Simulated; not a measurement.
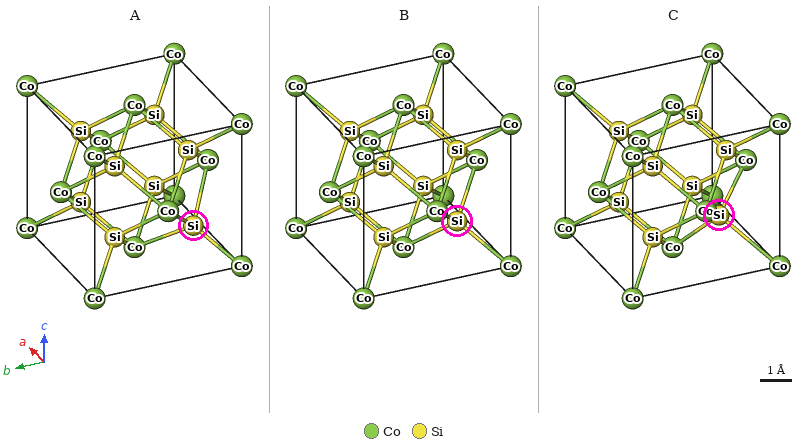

Energy scan for solid CoSi₂ (Fm-3m), in which a Si atom (one in each cell of 12 atoms) is moved towards the nearest copy of atom 1 (Co) at 2.300 Å, all else fixed. A ball-and-stick model of the cell of the calculation, seen from a free direction. The ringed atoms are those of the scanned coordinate.

Method: DFT PBEsol, scalar-relativistic, plane waves, PAW. (plane-wave cutoff 420 eV; k-point mesh 10 × 10 × 10; occupations gaussian; smearing width 0.15 eV; no spin polarisation). Energies (free energies at the smearing named) are counted from the relaxed crystal.

Q: Rank the frames from lowest to highest energy.

A: Lowest first: B (the displacement 0.00 Å, 0 meV/cell), A (the displacement 0.225 Å, 322 meV/cell), C (the displacement −0.30 Å, 367 meV/cell). Over the whole scan: of the computed points the lowest is at the displacement 0.00 Å, 0 meV/cell. The end points stand at 367 meV/cell (−0.30 Å) and 322 meV/cell (0.225 Å). A fit over the points gives a curvature at zero of about 11 eV/Å². At the highest point the shortest interatomic distance is 2.22 Å, against 2.30 Å in the reference. The distortion takes the space group from Fm-3m to R3m.

Time and hardware: 5 of the runs behind this (PBEsol single point; inputs of 12 atoms) took 22 to 70 s of wall time each (median 52 s), on one thread of Intel Xeon 6975P-C (Granite Rapids). Launch command: `dft run input.yaml --threads 1 --pin off --max-ram 2560MiB --backend cpu --events-out ev --progress --plain --runs-dir out`. The hosts were shared, and the program was a development build.
